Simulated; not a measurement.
## Geometry relaxation, with input and output: Ga2AsP (part 1 of 4)

- system: Ga2AsP (slab, 16 atoms in the cell)
- method: DFT PBEsol, scalar-relativistic, plane waves, PAW, no spin polarisation

The structure derives from a Materials Project entry. It belongs to a series of runs on one base structure; here: (0 1 2) slab, atoms relaxed.

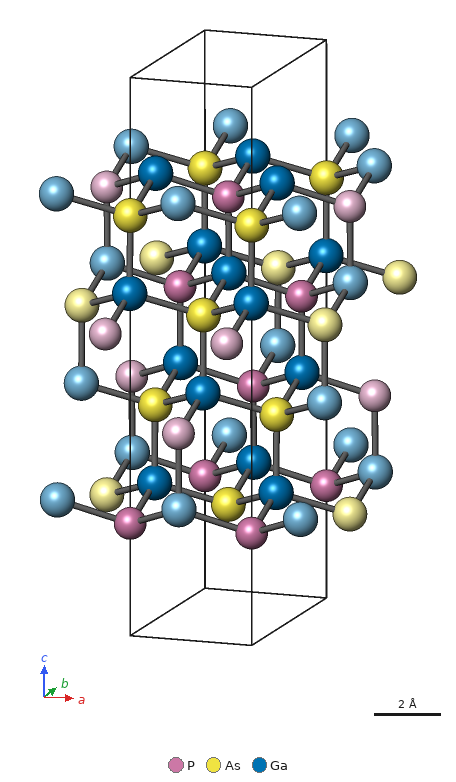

Figure 1. The input geometry (ball-and-stick view of the cell of the calculation, with the vacuum cut short, seen slightly off an axis; neighbours outside the cell are drawn fainter). An atom can appear more than once, as a periodic image.

Input file:
```yaml
crystal:
  lattice:
    - [3.9221596238, 0.0, 0.0]
    - [0.0, 6.7969322105, 0.0]
    - [0.0, 0.0, 25.4252791992]
  atoms:
    - { symbol: P, position: [0.0, 0.9998347298, 0.2949820115] }
    - { symbol: As, position: [0.5, 0.5006453096, 0.2950585786] }
    - { symbol: Ga, position: [0.0, 0.3266302396, 0.3258510344] }
    - { symbol: Ga, position: [0.5, 0.8401660219, 0.3271296211] }
    - { symbol: P, position: [0.5, 0.8333422368, 0.4209448006] }
    - { symbol: As, position: [0.0, 0.3341528166, 0.4210213678] }
    - { symbol: Ga, position: [0.5, 0.1601377465, 0.4518138236] }
    - { symbol: Ga, position: [0.0, 0.6736735288, 0.4530924102] }
    - { symbol: P, position: [0.0, 0.6668497437, 0.5469075898] }
    - { symbol: As, position: [0.5, 0.1676603235, 0.5469841569] }
    - { symbol: Ga, position: [0.0, 0.9936452534, 0.5777766127] }
    - { symbol: Ga, position: [0.5, 0.5071810358, 0.5790551994] }
    - { symbol: P, position: [0.5, 0.5003572506, 0.6728703789] }
    - { symbol: As, position: [0.0, 0.0011678304, 0.6729469461] }
    - { symbol: Ga, position: [0.5, 0.8271527603, 0.7037394019] }
    - { symbol: Ga, position: [0.0, 0.3406885427, 0.7050179885] }
basis:
  ecutwfc: 420
kpoints:
  mp_grid: { grid: [7, 4, 1] }
hamiltonian:
  xc: pbesol
scf:
  occupations: { method: gaussian, width: 0.05 }
output:
  forces: true
  eigenvalues: true
  write_density: true
  write_potential: true
  elf: true
  volumetric_format: npy
relax:
  adjacent_minimum: "off"
  f_tol: 0.02
  max_steps: 60
efield:
  axis: 3
  dipole_correction: true
  ramp_width: 0.04
```

Machine: 2 threads of Intel Xeon @ 2.70GHz, 189 GiB of memory available, shared host.

Launch command:
```bash
dft run input.yaml --threads 2 --pin off --max-ram 5120MiB --backend cpu --events-out ev --progress --plain --runs-dir out
```

Log:
```
Engine: dft, x86_64-unknown-linux-gnu
Pseudopotentials: kind: paw
Pseudopotential: P, paw, valence charge 5, recommended cutoff 420 eV (normal), P.paw
Pseudopotential: As, paw, valence charge 15, recommended cutoff 420 eV (normal), As.paw
Pseudopotential: Ga, paw, valence charge 13, recommended cutoff 420 eV (normal), Ga.paw
Functional definition: PBEsol
  exchange = pbesol_x
  correlation = pbesol_c
Crystal: 16 atoms, lattice volume = 677.804 Å³
Basis set: ecut = 420 eV, 13307 PW (Γ), exchange–correlation on 54×96×360 points (8 copies of the dense FFT grid, shifted against one another)
Bands: 111, of which v1, the nominal top of the filled ones, is band 92 counted from 1 (91 counted from 0)
Symmetry: 2 space group operations
Space group: Pm (ITA 6), of the structure as read, at distance tolerance 8.8e-5 Å
k-points: 12 of 28 (time reversal used)
Non-local potential: P, projectors of the file, l = 0: 2, l = 1: 2, l = 2: 2
Non-local potential: As, projectors of the file, l = 0: 2, l = 1: 2, l = 2: 3, l = 3: 1
Non-local potential: Ga, projectors of the file, l = 0: 2, l = 1: 2, l = 2: 3, l = 3: 1
PAW form: soft (Blöchl's): semilocal exchange-correlation on the pseudo side does not see the compensation charge
PAW frozen core: P, regenerated for the run's functional, and the local potential with it (the file was generated under x = pbe(κ = 0.804, μ = 0.2195149727645171), c = pbe(β = 0.06672455060314922))
PAW frozen core: As, regenerated for the run's functional, and the local potential with it (the file was generated under x = pbe(κ = 0.804, μ = 0.2195149727645171), c = pbe(β = 0.06672455060314922))
PAW frozen core: Ga, regenerated for the run's functional, and the local potential with it (the file was generated under x = pbe(κ = 0.804, μ = 0.2195149727645171), c = pbe(β = 0.06672455060314922))
PAW one-centre angular grid: P, 110 points (default); XC on 64 Gauss nodes
PAW one-centre angular grid: As, 590 points (default); XC on 64 Gauss nodes
PAW one-centre angular grid: Ga, 590 points (default); XC on 64 Gauss nodes
Initial density: superposition of atomic densities (neutral atoms: chi_scale 0, normalization atom), corrected by the library's trained network
Initial wavefunctions: pseudopotential atomic-orbital guess
Functional: x = pbesol(κ = 0.804, μ = 0.12345679012345678), c = pbesol(β = 0.046)
SCF iter   1: F=—  HF=-52158.859903 eV  |F-HF|=—  |Δ(HF+E_count)|=         —  Δρ=4.08e-3  dr2=2.09e0  ethr=1.77e-3  p=0.321 e·Å  D=8.58e-2 V/Å  ΔV_dip=-2.18 eV  dr2_dipole=1.34e0  V_vac-E_F(+/−)=3.68/5.86 eV  ⟨swp⟩=7.7  Hψ=5381  notcnv=0  defer=39
efield: sawtooth ramp at fractional position 0.9800 (placed from the atoms, in the widest stretch of the axis that holds none; the zero of the levels goes with the place), width 0.0400; the density the first Hamiltonian is built on has a dipole p = 0.321 e·Å; the dipole correction subtracts the counter field D = 8.58e-2 V/Å, which shifts the + side's vacuum level by -2.18 eV against the − side's; the planar-averaged density in the ramp window peaks in size at 5.4e-5 e/Å³
preconditioner: auto → LDOS  [metal: Δε(μ)=0.014 eV  Ē_g=13.692 eV  σ=0.050 eV  W_gap=0.15  n_scr=130 (ndim 8)  ℏωp=17.1 eV  f_vac=0.468  D(μ)=11.25/eV (n_scr^D=46)  β→1.0]
SCF iter   2: F=—  HF=-52158.803519 eV  |F-HF|=—  |Δ(HF+E_count)|=   5.64e-2  Δρ=3.58e-3  dr2=1.74e0  ethr=1.13e-3  p=0.350 e·Å  D=9.33e-2 V/Å  ΔV_dip=-2.37 eV  dr2_dipole=1.50e0  V_vac-E_F(+/−)=3.62/6.00 eV  ⟨swp⟩=2.0  Hψ=1628  notcnv=0  defer=124
SCF iter   3: F=—  HF=-52158.785710 eV  |F-HF|=—  |Δ(HF+E_count)|=   1.78e-2  Δρ=1.33e-3  dr2=5.88e-2  ethr=9.48e-4  p=0.336 e·Å  D=8.96e-2 V/Å  ΔV_dip=-2.28 eV  dr2_dipole=6.73e-3  V_vac-E_F(+/−)=3.67/5.95 eV  ⟨swp⟩=1.1  Hψ=1207  notcnv=0  defer=125
SCF iter   4: F=—  HF=-52158.781307 eV  |F-HF|=—  |Δ(HF+E_count)|=   4.40e-3  Δρ=9.42e-4  dr2=3.14e-2  ethr=3.20e-5  p=0.333 e·Å  D=8.88e-2 V/Å  ΔV_dip=-2.26 eV  dr2_dipole=1.23e-2  V_vac-E_F(+/−)=3.69/5.95 eV  ⟨swp⟩=2.0  Hψ=1453  notcnv=0  defer=126
SCF iter   5: F=—  HF=-52158.779617 eV  |F-HF|=—  |Δ(HF+E_count)|=   1.69e-3  Δρ=7.17e-4  dr2=3.44e-2  ethr=1.70e-5  p=0.330 e·Å  D=8.81e-2 V/Å  ΔV_dip=-2.24 eV  dr2_dipole=2.24e-2  V_vac-E_F(+/−)=3.72/5.96 eV  ⟨swp⟩=2.0  Hψ=2089  notcnv=0  defer=126
SCF iter   6: F=—  HF=-52158.777660 eV  |F-HF|=—  |Δ(HF+E_count)|=   1.96e-3  Δρ=3.30e-4  dr2=3.71e-3  ethr=1.70e-5  p=0.325 e·Å  D=8.69e-2 V/Å  ΔV_dip=-2.21 eV  dr2_dipole=4.19e-4  V_vac-E_F(+/−)=3.74/5.95 eV  ⟨swp⟩=2.0  Hψ=1572  notcnv=0  defer=126
SCF iter   7: F=—  HF=-52158.777216 eV  |F-HF|=—  |Δ(HF+E_count)|=   4.44e-4  Δρ=1.52e-4  dr2=6.67e-4  ethr=2.01e-6  p=0.323 e·Å  D=8.64e-2 V/Å  ΔV_dip=-2.20 eV  dr2_dipole=3.23e-5  V_vac-E_F(+/−)=3.76/5.96 eV  ⟨swp⟩=2.0  Hψ=2138  notcnv=0  defer=126
SCF iter   8: F=—  HF=-52158.777158 eV  |F-HF|=—  |Δ(HF+E_count)|=   5.84e-5  Δρ=8.95e-5  dr2=3.39e-4  ethr=3.63e-7  p=0.323 e·Å  D=8.61e-2 V/Å  ΔV_dip=-2.19 eV  dr2_dipole=1.01e-4  V_vac-E_F(+/−)=3.77/5.96 eV  ⟨swp⟩=2.0  Hψ=2019  notcnv=0  defer=126
SCF iter   9: F=—  HF=-52158.777154 eV  |F-HF|=—  |Δ(HF+E_count)|=   3.89e-6  Δρ=4.70e-5  dr2=8.29e-5  ethr=1.84e-7  p=0.323 e·Å  D=8.61e-2 V/Å  ΔV_dip=-2.19 eV  dr2_dipole=8.96e-6  V_vac-E_F(+/−)=3.77/5.96 eV  ⟨swp⟩=2.0  Hψ=1604  notcnv=0  defer=126
SCF iter  10: F=—  HF=-52158.777151 eV  |F-HF|=—  |Δ(HF+E_count)|=   3.02e-6  Δρ=3.18e-5  dr2=3.34e-5  ethr=4.51e-8  p=0.322 e·Å  D=8.61e-2 V/Å  ΔV_dip=-2.19 eV  dr2_dipole=6.33e-9  V_vac-E_F(+/−)=3.77/5.96 eV  ⟨swp⟩=2.0  Hψ=1966  notcnv=0  defer=126
SCF iter  11: F=-52158.777145 eV  HF=-52158.777149 eV  |F-HF|=4.09e-6  |Δ(HF+E_count)|=   2.26e-6  Δρ=1.39e-5  dr2=5.30e-6  ethr=5.43e-9  p=0.322 e·Å  D=8.60e-2 V/Å  ΔV_dip=-2.19 eV  dr2_dipole=1.00e-7  V_vac-E_F(+/−)=3.77/5.96 eV  ⟨swp⟩=20.2  Hψ=13881  notcnv=0
SCF 1 converged in 11 iterations: F = -52158.777145 eV  dr2 = 5.30e-6
  greatest PAW one-centre occupation: 0.999 electrons in one spin orbital (limit 2), on the As atom at site 1 (counted from 0), in its partial waves of l = 2
relax step   1: F+E_penalty+E_count = -52158.77714470 eV  Δ(F+E_penalty+E_count) = +0.000e0 eV  max|allowed force component| = 8.197e-1 eV/Å  Δτ_max = 0.0000 Å  (11 SCF iters, dr2 threshold 1.00e-5 eV, accepted)
Initial density: handed on by an earlier stage of this run
Initial wavefunctions: those handed on with the density
iter 1 solved again at ethr=5.52e-4 eV; its pass at ethr=3.10e-3 eV (dr2=1.02e0 eV) is discarded
SCF iter   1: F=—  HF=-52158.929489 eV  |F-HF|=—  |Δ(HF+E_count)|=         —  Δρ=2.95e-3  dr2=9.71e-1  ethr=5.52e-4  p=0.322 e·Å  D=8.60e-2 V/Å  ΔV_dip=-2.19 eV  dr2_dipole=7.80e-1  V_vac-E_F(+/−)=3.73/5.92 eV  ⟨swp⟩=1.5  Hψ=3715  notcnv=0  defer=129
efield: sawtooth ramp at fractional position 0.9800 (handed on by an earlier solve), width 0.0400; the density the first Hamiltonian is built on has a dipole p = 0.322 e·Å; the dipole correction subtracts the counter field D = 8.60e-2 V/Å, which shifts the + side's vacuum level by -2.19 eV against the − side's; the planar-averaged density in the ramp window peaks in size at 2.1e-6 e/Å³
preconditioner: auto → LDOS  [metal: Δε(μ)=0.017 eV  Ē_g=13.700 eV  σ=0.050 eV  W_gap=0.19  n_scr=130 (ndim 8)  ℏωp=17.1 eV  f_vac=0.467  D(μ)=9.59/eV (n_scr^D=34)  β→1.0]
SCF iter   2: F=—  HF=-52158.917659 eV  |F-HF|=—  |Δ(HF+E_count)|=   1.18e-2  Δρ=1.88e-3  dr2=6.75e-1  ethr=5.28e-4  p=0.344 e·Å  D=9.18e-2 V/Å  ΔV_dip=-2.33 eV  dr2_dipole=5.67e-1  V_vac-E_F(+/−)=3.66/5.99 eV  ⟨swp⟩=2.5  Hψ=1272  notcnv=0  defer=129
SCF iter   3: F=—  HF=-52158.912186 eV  |F-HF|=—  |Δ(HF+E_count)|=   5.47e-3  Δρ=6.35e-4  dr2=2.85e-2  ethr=3.67e-4  p=0.334 e·Å  D=8.91e-2 V/Å  ΔV_dip=-2.27 eV  dr2_dipole=1.47e-2  V_vac-E_F(+/−)=3.69/5.96 eV  ⟨swp⟩=1.8  Hψ=1225  notcnv=0  defer=129
SCF iter   4: F=—  HF=-52158.910467 eV  |F-HF|=—  |Δ(HF+E_count)|=   1.72e-3  Δρ=4.10e-4  dr2=9.17e-3  ethr=1.55e-5  p=0.335 e·Å  D=8.94e-2 V/Å  ΔV_dip=-2.27 eV  dr2_dipole=5.40e-3  V_vac-E_F(+/−)=3.69/5.96 eV  ⟨swp⟩=2.0  Hψ=1598  notcnv=0  defer=129
SCF iter   5: F=—  HF=-52158.910311 eV  |F-HF|=—  |Δ(HF+E_count)|=   1.56e-4  Δρ=3.43e-4  dr2=4.01e-3  ethr=4.98e-6  p=0.335 e·Å  D=8.94e-2 V/Å  ΔV_dip=-2.27 eV  dr2_dipole=2.41e-3  V_vac-E_F(+/−)=3.69/5.96 eV  ⟨swp⟩=2.0  Hψ=1908  notcnv=0  defer=129
SCF iter   6: F=—  HF=-52158.910012 eV  |F-HF|=—  |Δ(HF+E_count)|=   2.99e-4  Δρ=1.73e-4  dr2=2.71e-3  ethr=2.18e-6  p=0.334 e·Å  D=8.92e-2 V/Å  ΔV_dip=-2.27 eV  dr2_dipole=2.12e-3  V_vac-E_F(+/−)=3.69/5.96 eV  ⟨swp⟩=2.0  Hψ=1660  notcnv=0  defer=129
SCF iter   7: F=—  HF=-52158.909939 eV  |F-HF|=—  |Δ(HF+E_count)|=   7.25e-5  Δρ=7.81e-5  dr2=2.54e-4  ethr=1.48e-6  p=0.333 e·Å  D=8.90e-2 V/Å  ΔV_dip=-2.26 eV  dr2_dipole=4.51e-5  V_vac-E_F(+/−)=3.70/5.96 eV  ⟨swp⟩=1.1  Hψ=1204  notcnv=0  defer=129
SCF iter   8: F=—  HF=-52158.909915 eV  |F-HF|=—  |Δ(HF+E_count)|=   2.47e-5  Δρ=3.47e-5  dr2=4.94e-5  ethr=1.38e-7  p=0.333 e·Å  D=8.89e-2 V/Å  ΔV_dip=-2.26 eV  dr2_dipole=1.79e-6  V_vac-E_F(+/−)=3.70/5.96 eV  ⟨swp⟩=2.0  Hψ=1449  notcnv=0  defer=129
SCF iter   9: F=-52158.909903 eV  HF=-52158.909909 eV  |F-HF|=6.57e-6  |Δ(HF+E_count)|=   5.40e-6  Δρ=1.98e-5  dr2=6.81e-6  ethr=2.28e-8  p=0.333 e·Å  D=8.89e-2 V/Å  ΔV_dip=-2.26 eV  dr2_dipole=1.05e-6  V_vac-E_F(+/−)=3.70/5.96 eV  ⟨swp⟩=20.9  Hψ=15000  notcnv=0
SCF 2 converged in 9 iterations: F = -52158.909903 eV  dr2 = 6.81e-6
relax step   2: F+E_penalty+E_count = -52158.90990281 eV  Δ(F+E_penalty+E_count) = -1.328e-1 eV  max|allowed force component| = 3.627e-1 eV/Å  Δτ_max = 0.0738 Å  (9 SCF iters, dr2 threshold 4.20e-5 eV, accepted)
[... from here on the SCF iterations and repeated set-up lines of each step are left out, up to the last step ...]
SCF 3 converged in 9 iterations: F = -52159.027915 eV  dr2 = 5.40e-6
relax step   3: F+E_penalty+E_count = -52159.02791495 eV  Δ(F+E_penalty+E_count) = -1.180e-1 eV  max|allowed force component| = 3.994e-1 eV/Å  Δτ_max = 0.1570 Å  (9 SCF iters, dr2 threshold 8.22e-6 eV, accepted)
SCF 4 converged in 9 iterations: F = -52159.109343 eV  dr2 = 3.90e-6
relax step   4: F+E_penalty+E_count = -52159.10934307 eV  Δ(F+E_penalty+E_count) = -8.143e-2 eV  max|allowed force component| = 3.643e-1 eV/Å  Δτ_max = 0.1957 Å  (9 SCF iters, dr2 threshold 3.12e-5 eV, accepted)
SCF 5 converged in 9 iterations: F = -52159.143123 eV  dr2 = 7.35e-6
relax step   5: F+E_penalty+E_count = -52159.14312282 eV  Δ(F+E_penalty+E_count) = -3.378e-2 eV  max|allowed force component| = 2.853e-1 eV/Å  Δτ_max = 0.1230 Å  (9 SCF iters, dr2 threshold 1.00e-4 eV, accepted)
SCF 6 converged in 7 iterations: F = -52159.169688 eV  dr2 = 8.87e-6
relax step   6: F+E_penalty+E_count = -52159.16968782 eV  Δ(F+E_penalty+E_count) = -2.656e-2 eV  max|allowed force component| = 1.153e-1 eV/Å  Δτ_max = 0.0610 Å  (7 SCF iters, dr2 threshold 4.99e-5 eV, accepted)
SCF 7 converged in 10 iterations: F = -52159.206471 eV  dr2 = 5.61e-7
relax step   7: F+E_penalty+E_count = -52159.20647118 eV  Δ(F+E_penalty+E_count) = -3.678e-2 eV  max|allowed force component| = 2.126e-1 eV/Å  Δτ_max = 0.1945 Å  (10 SCF iters, dr2 threshold 2.18e-6 eV, accepted)
SCF 8 converged in 9 iterations: F = -52159.218744 eV  dr2 = 3.24e-6
relax step   8: F+E_penalty+E_count = -52159.21874373 eV  Δ(F+E_penalty+E_count) = -1.227e-2 eV  max|allowed force component| = 2.202e-1 eV/Å  Δτ_max = 0.1966 Å  (9 SCF iters, dr2 threshold 7.39e-6 eV, accepted)
SCF 9 converged in 6 iterations: F = -52159.234958 eV  dr2 = 2.69e-5
relax step   9: F+E_penalty+E_count = -52159.23495817 eV  Δ(F+E_penalty+E_count) = -1.621e-2 eV  max|allowed force component| = 1.006e-1 eV/Å  Δτ_max = 0.0773 Å  (6 SCF iters, dr2 threshold 4.85e-5 eV, accepted)
SCF 10 converged in 7 iterations: F = -52159.234711 eV  dr2 = 1.55e-6
relax step  10: F+E_penalty+E_count = -52159.23471102 eV  Δ(F+E_penalty+E_count) = +2.471e-4 eV  max|allowed force component| = 1.069e-1 eV/Å  Δτ_max = 0.0482 Å  (7 SCF iters, dr2 threshold 2.11e-6 eV, rejected (line search))
SCF 11 converged in 10 iterations: F = -52159.239523 eV  dr2 = 2.44e-8
relax step  11: F+E_penalty+E_count = -52159.23952281 eV  Δ(F+E_penalty+E_count) = -4.565e-3 eV  max|allowed force component| = 8.287e-2 eV/Å  Δτ_max = 0.0235 Å  (10 SCF iters, accepted)
SCF 12 converged in 9 iterations: F = -52159.253840 eV  dr2 = 2.88e-7
relax step  12: F+E_penalty+E_count = -52159.25384008 eV  Δ(F+E_penalty+E_count) = -1.432e-2 eV  max|allowed force component| = 1.048e-1 eV/Å  Δτ_max = 0.0980 Å  (9 SCF iters, dr2 threshold 1.43e-6 eV, accepted)
SCF 13 converged in 8 iterations: F = -52159.294560 eV  dr2 = 4.78e-6
relax step  13: F+E_penalty+E_count = -52159.29456010 eV  Δ(F+E_penalty+E_count) = -4.072e-2 eV  max|allowed force component| = 2.437e-1 eV/Å  Δτ_max = 0.1467 Å  (8 SCF iters, dr2 threshold 7.45e-6 eV, accepted)
SCF 14 converged in 12 iterations: F = -52159.381435 eV  dr2 = 5.49e-5
relax step  14: F+E_penalty+E_count = -52159.38143488 eV  Δ(F+E_penalty+E_count) = -8.687e-2 eV  max|allowed force component| = 4.529e-1 eV/Å  Δτ_max = 0.1998 Å  (12 SCF iters, dr2 threshold 5.94e-5 eV, accepted)
SCF 15 converged in 12 iterations: F = -52159.481746 eV  dr2 = 1.61e-6
relax step  15: F+E_penalty+E_count = -52159.48174650 eV  Δ(F+E_penalty+E_count) = -1.003e-1 eV  max|allowed force component| = 3.562e-1 eV/Å  Δτ_max = 0.1946 Å  (12 SCF iters, dr2 threshold 1.00e-4 eV, accepted)
SCF 16 converged in 12 iterations: F = -52159.466800 eV  dr2 = 2.05e-5
relax step  16: F+E_penalty+E_count = -52159.46680012 eV  Δ(F+E_penalty+E_count) = +1.495e-2 eV  max|allowed force component| = 1.033e0 eV/Å  Δτ_max = 0.1945 Å  (12 SCF iters, dr2 threshold 7.85e-5 eV, rejected (line search))
SCF 17 converged in 9 iterations: F = -52159.527398 eV  dr2 = 1.05e-8
relax step  17: F+E_penalty+E_count = -52159.52739755 eV  Δ(F+E_penalty+E_count) = -4.565e-2 eV  max|allowed force component| = 2.697e-1 eV/Å  Δτ_max = 0.0973 Å  (9 SCF iters, accepted)
SCF 18 converged in 10 iterations: F = -52159.544652 eV  dr2 = 1.23e-5
relax step  18: F+E_penalty+E_count = -52159.54465209 eV  Δ(F+E_penalty+E_count) = -1.725e-2 eV  max|allowed force component| = 1.422e-1 eV/Å  Δτ_max = 0.0969 Å  (10 SCF iters, dr2 threshold 4.17e-5 eV, accepted)
SCF 19 converged in 8 iterations: F = -52159.551586 eV  dr2 = 5.06e-6
```

Timing: the PBEsol relaxation behind this (16 atoms in its input) needed 27 min (wall time) on 2 threads of Intel Xeon at 2.7 GHz. The machine was shared, and the program was a development build.
